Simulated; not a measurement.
**What a change does: geometry relaxation on In2O3**

System: In2O3 (R-3c, 10 atoms in the cell).
Method of run 1: Kohn-Sham DFT of a periodic cell, BLYP with D3(BJ), built-in PAW, no spin polarisation.

The structure derives from an entry of the Crystallography Open Database. Text and figures count atoms from 1; the logs count them from 0 in places.

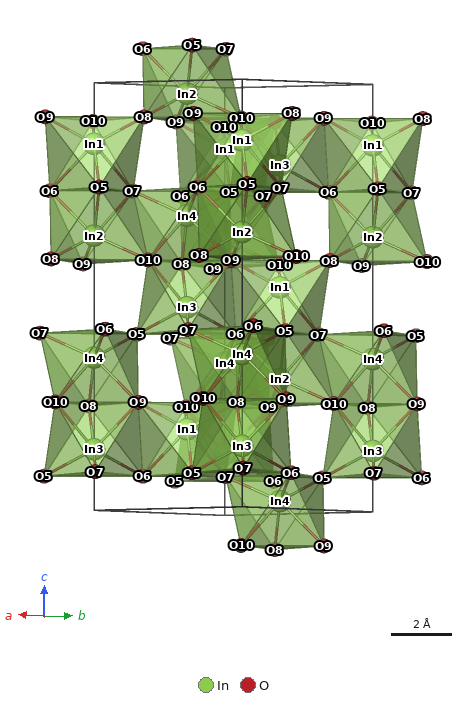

**Figure 1.** The starting structure (polyhedral view of the cell 3 times as large as that of the calculation, set on its symmetry axes, seen at an oblique angle; polyhedra are completed across the faces of the cell; atoms are numbered from 1 in the order of the input). An atom can appear more than once, as a periodic image.

## The input, run 1
```yaml
crystal:
  lattice:
    - [2.7435, 1.5839604635, 4.8366666667]
    - [-2.7435, 1.5839604635, 4.8366666667]
    - [0.0, -3.167920927, 4.8366666667]
  atoms:
    - { symbol: In, position: [0.85731, 0.85731, 0.85731] }
    - { symbol: In, position: [0.64269, 0.64269, 0.64269] }
    - { symbol: In, position: [0.14269, 0.14269, 0.14269] }
    - { symbol: In, position: [0.35731, 0.35731, 0.35731] }
    - { symbol: O, position: [0.048, 0.75, 0.452] }
    - { symbol: O, position: [0.75, 0.452, 0.048] }
    - { symbol: O, position: [0.452, 0.048, 0.75] }
    - { symbol: O, position: [0.952, 0.25, 0.548] }
    - { symbol: O, position: [0.25, 0.548, 0.952] }
    - { symbol: O, position: [0.548, 0.952, 0.25] }
hamiltonian:
  xc: blyp
  pseudopotentials: { kind: paw }
  dispersion: d3bj
kpoints:
  mp_grid: { grid: [6, 6, 6] }
scf:
  occupations: { method: fermi_dirac, width: 0.05 }
output:
  forces: true
  stress: true
  eigenvalues: true
relax:
  f_tol: 0.01
  max_steps: 40
  cell: { stress_tol: 0.05 }
```

Command:
```bash
dft run input.yaml --threads 4 --pin off --max-ram 11264MiB --backend cpu --events-out ev --progress --plain --runs-dir out
```

Hardware: 4 threads of Arm Neoverse V1, 24 GiB of memory available, shared host.

## Output, shortened to warnings, some set-up lines, iterations and results (run 1)
```
Basis set: ecut = 420 eV, 2453 PW (Γ), exchange–correlation on 80×80×80 points (8 copies of the dense FFT grid, shifted against one another)
Symmetry: 12 space group operations
k-points: 32 of 216
Initial density: superposition of atomic densities (neutral atoms: chi_scale 0, normalization atom), corrected by the library's trained network
[...]
SCF iter   1: F=—  HF=-25876.512025 eV  |F-HF|=—  |Δ(HF+E_count)|=         —  Δρ=1.85e-2  dr2=3.05e-1  ethr=1.77e-3  ⟨swp⟩=6.1  Hψ=6982  notcnv=0  defer=20
SCF iter   2: F=—  HF=-25876.427538 eV  |F-HF|=—  |Δ(HF+E_count)|=   8.45e-2  Δρ=2.56e-3  dr2=5.76e-3  ethr=3.47e-4  ⟨swp⟩=2.0  Hψ=3100  notcnv=0  defer=151
SCF iter   3: F=—  HF=-25876.427307 eV  |F-HF|=—  |Δ(HF+E_count)|=   2.31e-4  Δρ=1.12e-3  dr2=1.05e-3  ethr=6.54e-6  ⟨swp⟩=2.0  Hψ=2195  notcnv=0  defer=151
SCF iter   4: F=—  HF=-25876.427826 eV  |F-HF|=—  |Δ(HF+E_count)|=   5.19e-4  Δρ=1.22e-4  dr2=1.74e-5  ethr=1.19e-6  ⟨swp⟩=2.8  Hψ=3061  notcnv=0  defer=151
SCF iter   5: F=—  HF=-25876.427847 eV  |F-HF|=—  |Δ(HF+E_count)|=   2.14e-5  Δρ=1.94e-5  dr2=3.91e-7  ethr=1.97e-8  ⟨swp⟩=2.1  Hψ=2341  notcnv=0  defer=151
[... 46 lines ...]
SCF iter   2: F=—  HF=-25876.552015 eV  |F-HF|=—  |Δ(HF+E_count)|=   2.06e-5  Δρ=1.54e-5  dr2=3.04e-8  ethr=1.20e-10  ⟨swp⟩=2.0  Hψ=3075  notcnv=0
SCF iter   3: F=—  HF=-25876.552019 eV  |F-HF|=—  |Δ(HF+E_count)|=   3.37e-6  Δρ=5.55e-6  dr2=3.21e-9  ethr=3.46e-11  ⟨swp⟩=2.2  Hψ=2177  notcnv=0
SCF iter   4: F=-25876.552019 eV  HF=-25876.552019 eV  |F-HF|=4.15e-10  |Δ(HF+E_count)|=   4.41e-7  Δρ=2.21e-7  dr2=5.03e-11  ethr=1.00e-12  ⟨swp⟩=3.6  Hψ=7173  notcnv=0
SCF 8 converged in 4 iterations: F = -25876.552019 eV  dr2 = 5.03e-11
relax step   8: F+E_penalty+E_count = -25876.55201899 eV  Δ(F+E_penalty+E_count) = -1.474e-3 eV  max|allowed force component| = 6.639e-3 eV/Å  Δτ_max = 0.0000 Å  P = +0.005 …
basis re-selected at this cell: Δ(F+E_penalty+E_count) = -1.474e-3 eV, ΔP = +0.007 GPa vs the last step (what re-selecting the basis moved, of the pressure what is left beyond the Pulay correction that the steps carried, after the strain that the cell walked since its last selection, with what the …
SCF converged after 4 iterations
Free energy (F): -25876.552019 eV
Harris-Foulkes:  -25876.552019 eV  (|F-HF|=4.15e-10)
Internal energy: -25876.552017 eV  (E = F + TS)
E sigma→0 (E₀):  -25876.552018 eV
Entropy (-TS):   -0.000002 eV (-0.000 meV/atom)
Fermi energy:    9.337987 eV
--- Per-component energies (eV) ---
  E_band       = 19.009664
  E_kinetic    = 2033.294009
  E_local      = -5995.155218  (includes V_loc(G=0)·N_el)
  E_nonlocal   = 1771.768953
  E_hartree    = 2302.844052
  E_xc         = -1283.766717
  E_vxc        = -940.170040  (∫ρ·V_xc dr)
  E_paw        = -17680.595541  (= ΣΔE_a)
  E_vpaw       = -1456.431088  (= ΣTr[D̂ρ^β])
  E_aug_tail   = 0.014878  (compensation charges beyond the density's cutoff)
  E_ewald      = -7019.343999
  E_disp       = -4.872434  (pairwise vdW)
  E_core_change = -0.740000  (= ΣΔE_core)
  E_smearing   = -0.000002  (= −TS)
  E_closure    = 0.000000  (closes the sum)
  Σ components = -25876.552019   (vs F -25876.552019, Δ=0.00e0)
--- Forces (eV/Å), atoms counted from 1 ---
  atom   1  In    -0.00000000     0.00000000    -0.00663940
  atom   2  In    -0.00000000     0.00000000     0.00663940
  atom   3  In     0.00000000    -0.00000000     0.00663940
  atom   4  In     0.00000000    -0.00000000    -0.00663940
  atom   5  O     -0.00091232    -0.00158019    -0.00000000
  atom   6  O     -0.00091232     0.00158019    -0.00000000
  atom   7  O      0.00182464    -0.00000000    -0.00000000
  atom   8  O      0.00091232     0.00158019     0.00000000
  atom   9  O      0.00091232    -0.00158019     0.00000000
  atom  10  O     -0.00182464     0.00000000     0.00000000
  max |Σ_I F_I| component: 6.94e-18 eV/Å
--- Stress (GPa, compression-positive) ---
        0.007252       0.000000      -0.000000
        0.000000       0.007252       0.000000
       -0.000000       0.000000      -0.000193
  P = ⅓ Tr σ = 0.0048 GPa (0.048 kbar)
--- Relaxed structure (6 steps of the walk, 6 accepted, 2 SCFs on fresh bases) ---
[...]
```

The input of run 2 differs as follows (lines with − go, lines with + come):
```diff
-  xc: blyp
+  xc: pbesol
-  dispersion: d3bj
+  write_density: true
+  write_potential: true
+  elf: true
+  volumetric_format: npy
```

What does this change do to the results?

The total energies belong to different models, so their difference says nothing on which is more stable or more accurate. The gap on the mesh goes from 1.06 to 1.12 eV. The volume per atom goes from 13.14 to 12.75 Å³. The functional changes from BLYP to PBEsol. The SCF takes 42 iterations over all geometry steps against 40.

## Output, shortened to warnings, some set-up lines, iterations and results (run 2)
```
Basis set: ecut = 420 eV, 2453 PW (Γ), exchange–correlation on 80×80×80 points (8 copies of the dense FFT grid, shifted against one another)
Symmetry: 12 space group operations
k-points: 32 of 216
Initial density: superposition of atomic densities (neutral atoms: chi_scale 0, normalization atom), corrected by the library's trained network
[...]
SCF iter   1: F=—  HF=-25467.645467 eV  |F-HF|=—  |Δ(HF+E_count)|=         —  Δρ=1.66e-2  dr2=2.83e-1  ethr=1.77e-3  ⟨swp⟩=6.2  Hψ=7119  notcnv=0  defer=15
SCF iter   2: F=—  HF=-25467.568521 eV  |F-HF|=—  |Δ(HF+E_count)|=   7.69e-2  Δρ=3.03e-3  dr2=5.58e-3  ethr=3.22e-4  ⟨swp⟩=2.0  Hψ=2663  notcnv=0  defer=138
SCF iter   3: F=—  HF=-25467.567196 eV  |F-HF|=—  |Δ(HF+E_count)|=   1.32e-3  Δρ=1.22e-3  dr2=1.27e-3  ethr=6.34e-6  ⟨swp⟩=2.0  Hψ=2773  notcnv=0  defer=138
SCF iter   4: F=—  HF=-25467.567111 eV  |F-HF|=—  |Δ(HF+E_count)|=   8.49e-5  Δρ=4.21e-4  dr2=1.82e-4  ethr=1.44e-6  ⟨swp⟩=2.0  Hψ=2230  notcnv=0  defer=138
SCF iter   5: F=—  HF=-25467.567121 eV  |F-HF|=—  |Δ(HF+E_count)|=   1.02e-5  Δρ=6.48e-5  dr2=7.78e-6  ethr=2.07e-7  ⟨swp⟩=2.1  Hψ=2796  notcnv=0  defer=138
[... 48 lines ...]
SCF iter   3: F=—  HF=-25467.582310 eV  |F-HF|=—  |Δ(HF+E_count)|=   3.59e-9  Δρ=1.09e-6  dr2=8.66e-10  ethr=4.52e-12  ⟨swp⟩=2.0  Hψ=2267  notcnv=0
SCF iter   4: F=—  HF=-25467.582310 eV  |F-HF|=—  |Δ(HF+E_count)|=  3.42e-10  Δρ=2.59e-7  dr2=1.07e-10  ethr=1.00e-12  ⟨swp⟩=2.0  Hψ=2299  notcnv=0
SCF iter   5: F=-25467.582310 eV  HF=-25467.582310 eV  |F-HF|=7.28e-12  |Δ(HF+E_count)|=  7.28e-11  Δρ=4.19e-8  dr2=2.19e-12  ethr=1.00e-12  ⟨swp⟩=6.7  Hψ=8281  notcnv=0
SCF 8 converged in 5 iterations: F = -25467.582310 eV  dr2 = 2.19e-12
relax step   8: F+E_penalty+E_count = -25467.58230967 eV  Δ(F+E_penalty+E_count) = -3.915e-4 eV  max|allowed force component| = 7.610e-4 eV/Å  Δτ_max = 0.0000 Å  P = -0.006 …
basis re-selected at this cell: Δ(F+E_penalty+E_count) = -3.915e-4 eV, ΔP = +0.002 GPa vs the last step (what re-selecting the basis moved, of the pressure what is left beyond the Pulay correction that the steps carried, after the strain that the cell walked since its last selection, with what the …
SCF converged after 5 iterations
Free energy (F): -25467.582310 eV
Harris-Foulkes:  -25467.582310 eV  (|F-HF|=7.28e-12)
Internal energy: -25467.582308 eV  (E = F + TS)
E sigma→0 (E₀):  -25467.582309 eV
Entropy (-TS):   -0.000001 eV (-0.000 meV/atom)
Fermi energy:    9.338056 eV
--- Per-component energies (eV) ---
  E_band       = 16.138404
  E_kinetic    = 2029.188675
  E_local      = -5894.666851  (includes V_loc(G=0)·N_el)
  E_nonlocal   = 1780.309744
  E_hartree    = 2257.595523
  E_xc         = -1284.363233
  E_vxc        = -953.445960  (∫ρ·V_xc dr)
  E_paw        = -17273.591913  (= ΣΔE_a)
  E_vpaw       = -1460.452612  (= ΣTr[D̂ρ^β])
  E_aug_tail   = 0.014318  (compensation charges beyond the density's cutoff)
  E_ewald      = -7083.223908
  E_core_change = 1.155337  (= ΣΔE_core)
  E_smearing   = -0.000001  (= −TS)
  E_closure    = -0.000000  (closes the sum)
  Σ components = -25467.582310   (vs F -25467.582310, Δ=0.00e0)
--- Forces (eV/Å), atoms counted from 1 ---
  atom   1  In    -0.00000000     0.00000000     0.00008283
  atom   2  In    -0.00000000     0.00000000    -0.00008283
  atom   3  In     0.00000000    -0.00000000    -0.00008283
  atom   4  In     0.00000000     0.00000000     0.00008283
  atom   5  O     -0.00038051    -0.00065907    -0.00000000
  atom   6  O     -0.00038051     0.00065907    -0.00000000
  atom   7  O      0.00076103    -0.00000000    -0.00000000
  atom   8  O      0.00038051     0.00065907     0.00000000
  atom   9  O      0.00038051    -0.00065907     0.00000000
  atom  10  O     -0.00076103     0.00000000     0.00000000
  max |Σ_I F_I| component: 1.85e-17 eV/Å
--- Stress (GPa, compression-positive) ---
       -0.004297       0.000000      -0.000000
        0.000000      -0.004297       0.000000
       -0.000000       0.000000      -0.009786
  P = ⅓ Tr σ = -0.0061 GPa (-0.061 kbar)
--- Relaxed structure (6 steps of the walk, 6 accepted, 2 SCFs on fresh bases) ---
[...]
```

## The two runs side by side

```tsv
quantity	run 1	run 2
outcome	converged	converged
free energy per atom (eV)	−2587.6552	−2546.7582
gap on the mesh (eV)	1.06	1.12
pressure (GPa)	0.00	−0.01
volume per atom (Å³)	13.14	12.75
largest force (eV/Å)	0.007	0.001
SCF iterations	40	42
irreducible k-points	32	32
wall time (shared host)	33 s	36 s
```

For run 1: Points of doubt noted for this run: forces on files of another functional.
